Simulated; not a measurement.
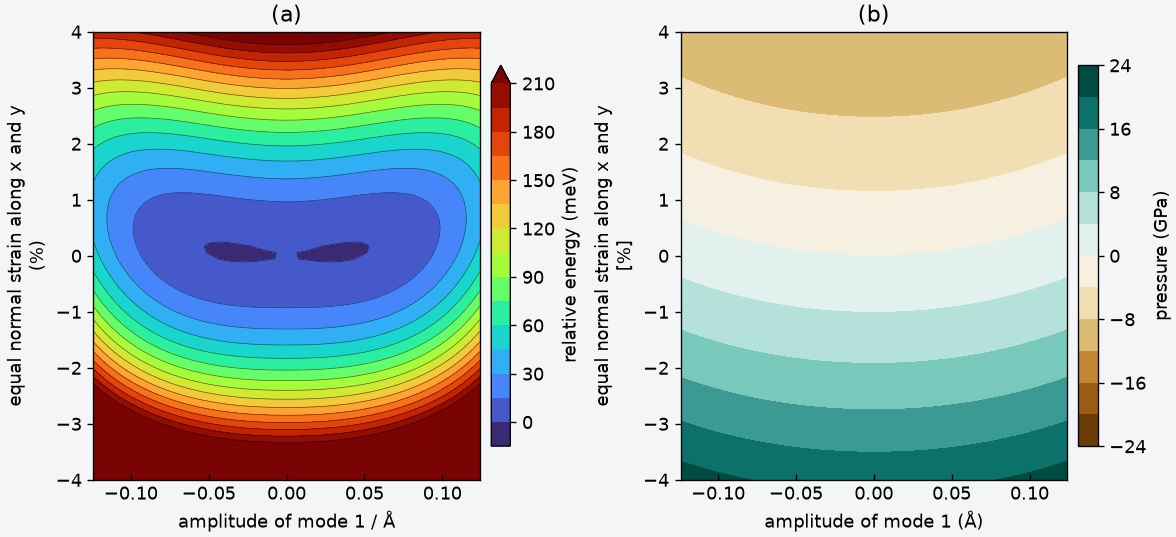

SrTiO3 (Pm-3m, No. 221; 5 atoms in the cell). The energy is mapped over a normal mode and a strain (zone-centre modes of the 5-atom cell of this scan) (x, y and z along the cube axes). The first coordinate is: amplitude of mode 1 (77i cm⁻¹), largest displacement in the unstrained cell; the second: equal normal strain along x and y. Nothing is relaxed (the pattern is fixed in fractional coordinates). Grid: 7 × 7 points; 28 points were computed and 21 follow by symmetry. Points are written as (first, second). Energies: meV per cell, counted from the relaxed high-symmetry cell. All numbers below come from an electronic-structure code, DFT PBEsol, scalar-relativistic, plane waves, PAW. Settings: cutoff 520 eV, k-mesh 8×8×8, gaussian smearing 0.05 eV, no spin polarisation.

Panel (a) is the energy and panel (b) the computed pressure on the same grid.

The picture shows filled contours, one colour for all values above the top of the scale. Between grid points the surface is interpolated.

### How does the pressure vary over the map, and what is it at the lowest grid point?

It runs from −11.9 GPa at (0.000 Å, 4.00 %) to 21.9 GPa at (−0.124 Å, −4.00 %). At the lowest grid point, (−0.041 Å, 0.00 %), it is 0.2 GPa.

PAW datasets: the set soft_1.

The run behind this (5 atoms in its input) took 9.6 min of wall time on 2 threads of Arm Neoverse N1. Launch command: `dft run input.yaml --threads 2 --pin off --max-ram 4096MiB --backend cpu --events-out ev --progress --plain --runs-dir out`. The host was shared with other jobs. The program was a development build.
